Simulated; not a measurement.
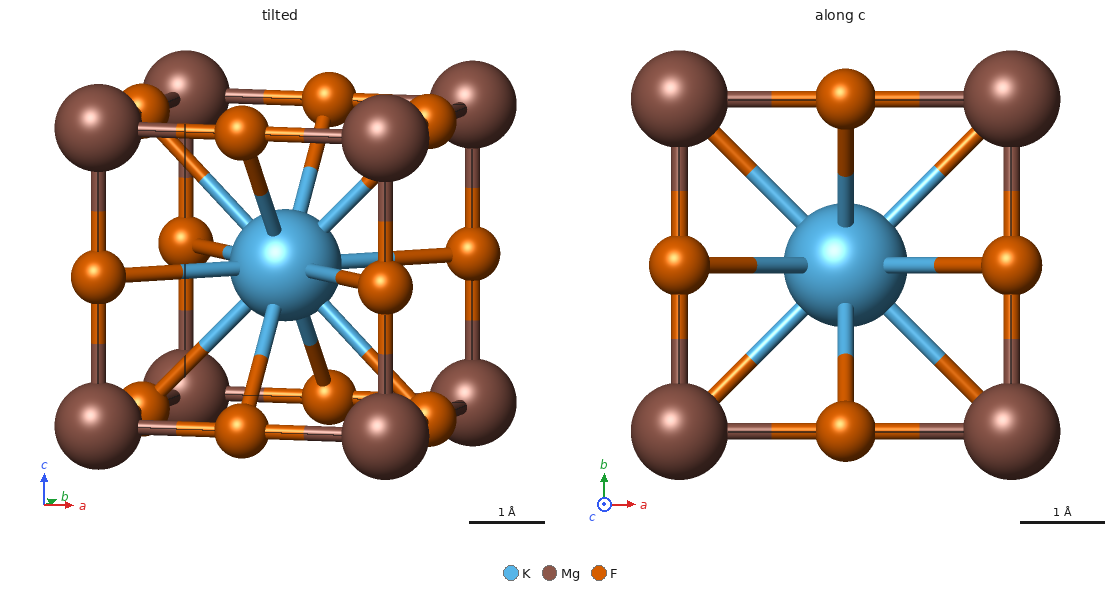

The crystal in a ball-and-stick representation, seen slightly off an axis and along the c axis. One conventional unit cell is outlined, and atoms on its boundary appear in each equivalent place. Cell: a = 4.00 Å, b = 4.00 Å, c = 4.00 Å, α = 90.00°, β = 90.00°, γ = 90.00°.

Origin of the cell: a structure as deposited in the Crystallography Open Database, scaled to 101.1 % of the listed volume. The atoms were relaxed in a fixed cell with DFT, PAW plane waves, LDA.

**What structure is drawn here?**

It has the composition KMgF$_{3}$. Space group Pm-3m (No. 221), lattice primitive cubic. The prototype is cubic perovskite. One cell contains 1 K, 1 Mg, 3 F, 5 atoms in all. K bonds to twelve F in a cuboctahedral arrangement at about 2.8 Å. The neighbours of Mg are six F in an octahedral arrangement at about 2.0 Å. F is surrounded by four K and two Mg in a distorted octahedral arrangement (about 2.8 Å to K, 2.0 Å to Mg). The bonds build a three-dimensional framework.

The calculation used an electronic-structure code, DFT, PAW plane waves, LDA, with a plane-wave cutoff of 420 eV, the zone sampled with 7×7×7 points, cold smearing of 0.017 eV, no spin polarisation.

**Predict the gap.**

An insulator at this level, with a gap of 6.94 eV on the k-mesh.

**Give the Bader charge of each element.**

K +0.86 e; Mg +1.76 e; F -0.87 e.

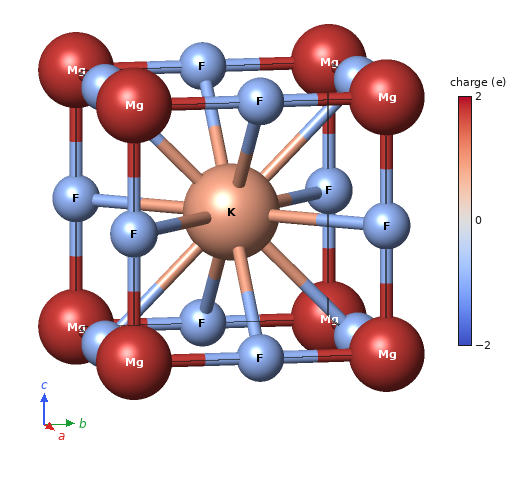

The atoms coloured by those charges. The run's cell of 5 atoms is drawn.

**Does this geometry sit at a stationary point of the energy?**

No. All forces vanish to within 0.01 eV/Å. The pressure is -5.1 GPa, so the cell would contract.

The run behind this (5 atoms in its input) took 10 s of wall time on 2 threads of Intel Xeon Platinum 8488C (Sapphire Rapids). The command was `dft run input.yaml --threads 2 --pin off --max-ram 3584MiB --backend cpu --events-out ev --progress --plain --runs-dir out`. The host was shared, so the time is rough. The program was a development build.
